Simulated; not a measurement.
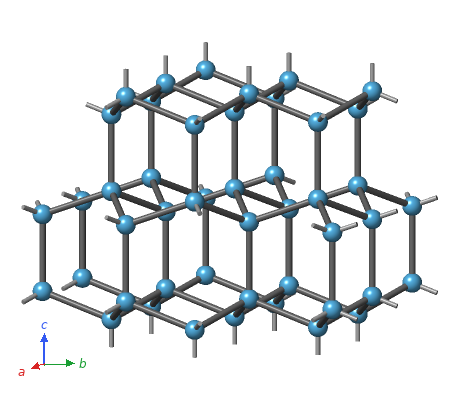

The net above was derived from one of the structures below (computed or model cells, partly hypothetical) by pruning terminal atoms and folding two-connected atoms into edges (only the bonds listed count; of a layer or chain structure one layer or chain is shown).

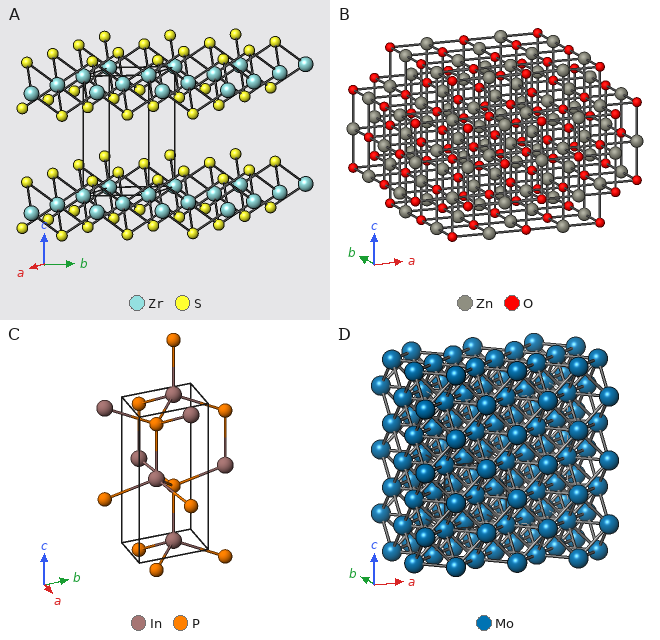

A: ZrS₂ (bonds: S–Zr below 2.9 Å)
B: ZnO (bonds: O–Zn below 2.4 Å)
C: InP (bonds: In–P below 2.9 Å)
D: Mo (bonds: Mo–Mo below 3.2 Å)
All are geometries used in or obtained from electronic-structure calculations.

Which structure gives this net?

C, InP: a uninodal 4-connected, three-periodic net; In and P are 4-connected nodes. It is the lon net, known from lonsdaleite, wurtzite and tridymite. The others give a binodal (3,6)-connected, two-periodic (layers) net (A), a uninodal 6-connected, three-periodic net (B) and a uninodal 12-connected, three-periodic net (D).

Time and hardware: 4 timed runs behind this took 1.4 to 35 s of wall time each, on 1 to 4 threads of various AMD EPYC and Intel Xeon processors. The hosts were shared, and the program was a development build.
